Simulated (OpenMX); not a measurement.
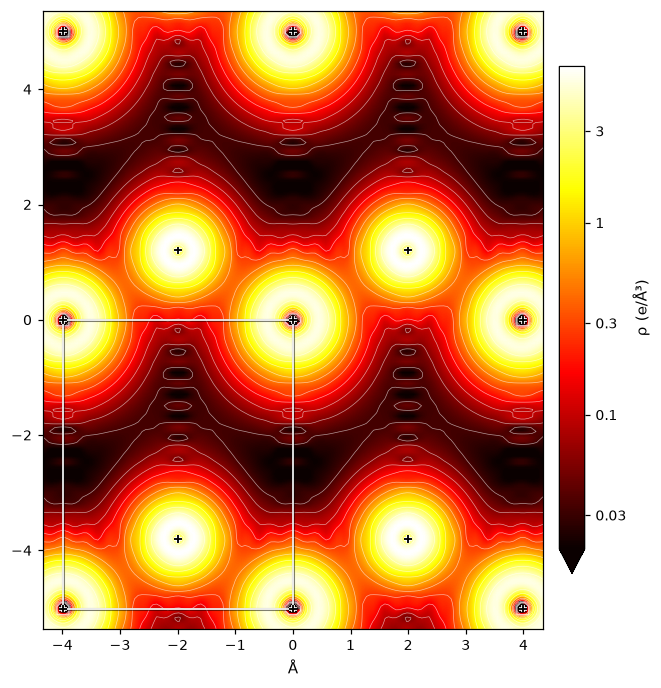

The valence charge density (pseudo) on a plane through atoms (crosses mark nuclei in the plane).

The calculation used Kohn-Sham DFT of a periodic cell, PBE, OpenMX 2013 PBE set (OpenMX 3.8.5).

Candidates:
A. PbO, a = 3.99 Å, b = 3.99 Å, c = 5.01 Å, α = 90.00°, β = 90.00°, γ = 90.00°. Space group P4/nmm; not relaxed (largest force 0.9 eV/Å); computed pressure about 7 GPa in this cell.
B. HfN, a = 3.06 Å, b = 3.06 Å, c = 4.51 Å, α = 90.00°, β = 90.00°, γ = 90.00°. Space group I4/mmm; computed pressure about 35 GPa in this cell.
C. CdTe, a = 3.03 Å, b = 3.03 Å, c = 31.57 Å, α = 90.00°, β = 90.00°, γ = 90.00°. 

Q: Which candidate gave the map?

A: Candidate A: PbO on the (100) plane of the conventional cell, which holds Pb and O. Pb–O (2.33 Å): ρ is about 0.42 e/Å³ halfway.

Run times: 3 timed runs behind this (PBE band structure; inputs of 2 to 4 atoms) took 1.8 to 3.7 min of wall time each, on one thread of Arm Neoverse V2 or Intel Xeon 6975P-C (Granite Rapids). The hosts were shared, so the times are rough.
